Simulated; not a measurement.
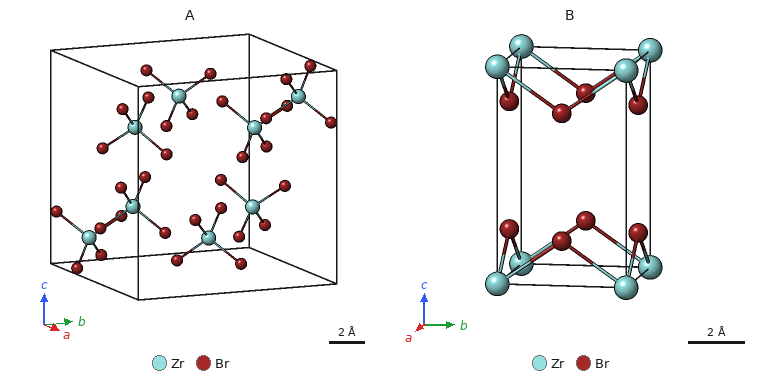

Two structures of ZrBr4, each relaxed to rest (conventional cells in solid outline, small ones repeated, not to one scale). Method: DFT PBE, scalar-relativistic, plane waves, PAW, without spin polarisation.

Identify the two structures.

A: 40 atoms a cell on a primitive cubic lattice, Pa-3. B: 5 atoms a cell on a primitive tetragonal lattice, P4/mmm.

What is the energy order of the two?

A is lower, by 336 meV/atom at this level of theory (energies at zero smearing). Volumes: A 51.3, B 34.7 Å³/atom.

One or both may be structure types tried for this composition rather than known phases.

Time and hardware: of two timed runs behind this (PBE cell relaxation), the shorter took 89 s of wall time and the longer 1.9 min, on 1 to 4 threads of Arm Neoverse V2 or Intel Xeon 6975P-C (Granite Rapids). Shared hosts; development build.
